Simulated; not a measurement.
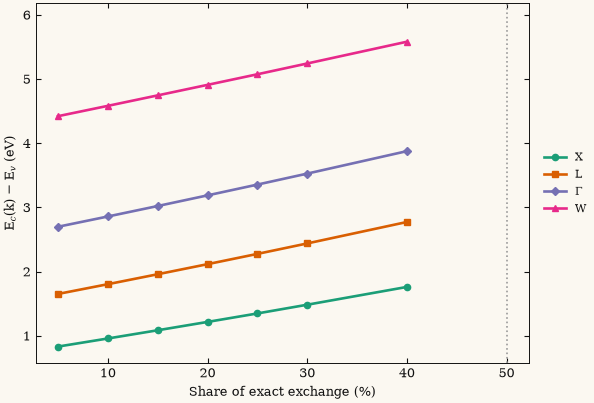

Lowest conduction level at each named k point, counted from the valence-band top at Γ. One run is left out (dotted line).

System: diamond-type Si, space group Fd-3m, 2 atoms in the primitive cell; cubic a = 5.444 Å. The share of short-range exact exchange is varied in a hybrid of HSE form (ω = 0.2 Å⁻¹). Computed with an electronic-structure code: PAW data sets made for the crystal, no spin polarisation, no spin-orbit coupling, 4×4×4 k mesh, Fermi-Dirac smearing of 0.05 eV.

```
exact exchange  X (eV)  L (eV)  Γ (eV)  W (eV)
           5 %    0.83    1.65    2.70    4.42
          10 %    0.96    1.80    2.86    4.58
          15 %    1.09    1.96    3.02    4.74
          20 %    1.21    2.11    3.19    4.91
          25 %    1.35    2.27    3.35    5.07
          30 %    1.48    2.44    3.53    5.24
          40 %    1.76    2.77    3.88    5.58
```

Q: Fill in the row for 50 %.

A: Fits through the other points give 2.02 eV at X, 3.08 eV at L, 4.20 eV at Γ and 5.91 eV at W (straight lines). The run itself gives 2.05, 3.11, 4.23 and 5.92 eV, within 0.04 eV of the estimates.

Q: Which of these conduction levels is lowest, and does that change?

A: The lowest is the one at X, over the whole range, so among these points the gap stays indirect.

The k mesh is coarse, so the values aren't converged, least of all with exact exchange. Shares of exact exchange of 40 % or more usually overstate gaps.

Timing: 8 timed runs behind this (inputs of 2 atoms) took 3.9 to 4.8 s of wall time each (median 4 s), on one thread of Arm Neoverse V2. Launch command: `dft run input.yaml --threads 1 --pin off --max-ram 3072MiB --backend cpu --events-out ev --progress --plain --runs-dir out`. The hosts were shared, so the times are rough. The program was a development build.
